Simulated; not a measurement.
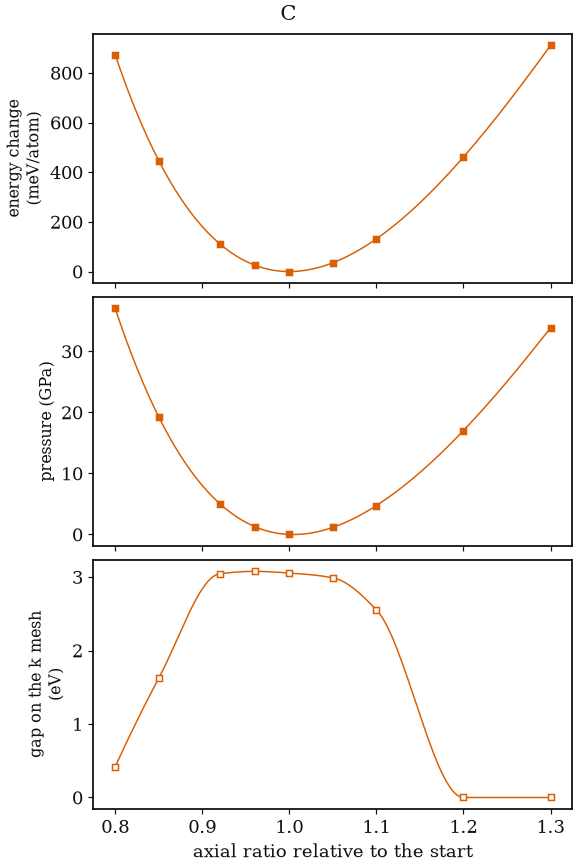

The plot gives the computed energy change, pressure and gap on the k mesh against relative axial ratio for C, space group P6_3/mmc (No. 194).

Structure:
```yaml
crystal:
  lattice:
    - [2.49881, 0.00000, 0.00000]
    - [-1.24941, 2.16404, 0.00000]
    - [0.00000, 0.00000, 4.16084]
  atoms:
    - { symbol: C, position: [0.33333, 0.66667, 0.06280] }
    - { symbol: C, position: [0.66667, 0.33333, 0.56280] }
    - { symbol: C, position: [0.33333, 0.66667, 0.43720] }
    - { symbol: C, position: [0.66667, 0.33333, 0.93720] }
```

Calculation: deformation of a crystal at fixed volume, lengths along the axis scaled against those across it, fractional coordinates fixed, by plane-wave density functional theory with PAW datasets, free energies less that of the undisturbed cell, pressure positive in compression; scalar-relativistic. Level: PBEsol, no spin polarisation.

```
       setting                              value
   wave cutoff                             420 eV
        k mesh                            12×12×6
   occupations                           Gaussian
smearing width                            0.05 eV
       k shift             (0, 0, 0) (mesh steps)
         start                            relaxed
          path                              axial
axis direction  (0, 0, 1) (Cartesian unit vector)
```

> Where is the energy change lowest, and are there other minima?

The lowest computed point is at relative axial ratio 1.00 (0 meV/atom), and no other minimum shows.

> How does the pressure vary with relative axial ratio?

It goes from 37.0 GPa at relative axial ratio 0.80 to 33.9 GPa at 1.30, not monotonically, with a low of 0.0 GPa at 1.00.

> What happens to the gap?

It is zero at relative axial ratio 1.20 and 1.30 and open elsewhere, at most 3.077 eV at 0.96.

Limits of the calculation: gap closes along the scan on a mesh chosen for the insulator; the atomic fractions, and in a volume scan the shape, are frozen while scaling, which makes layered, chain and framework solids too stiff.

Time and hardware: 9 of the runs behind this (PBEsol single point; inputs of 4 atoms) took 1.2 to 1.8 s of wall time each (median 1.3 s), on one thread of Intel Xeon Platinum 8259CL (Skylake/Cascade Lake). Launch command: `dft run input.yaml --threads 1 --pin off --max-ram 2560MiB --backend cpu --events-out ev --progress --plain --runs-dir out`. The hosts were shared with other jobs. The program was a development build.
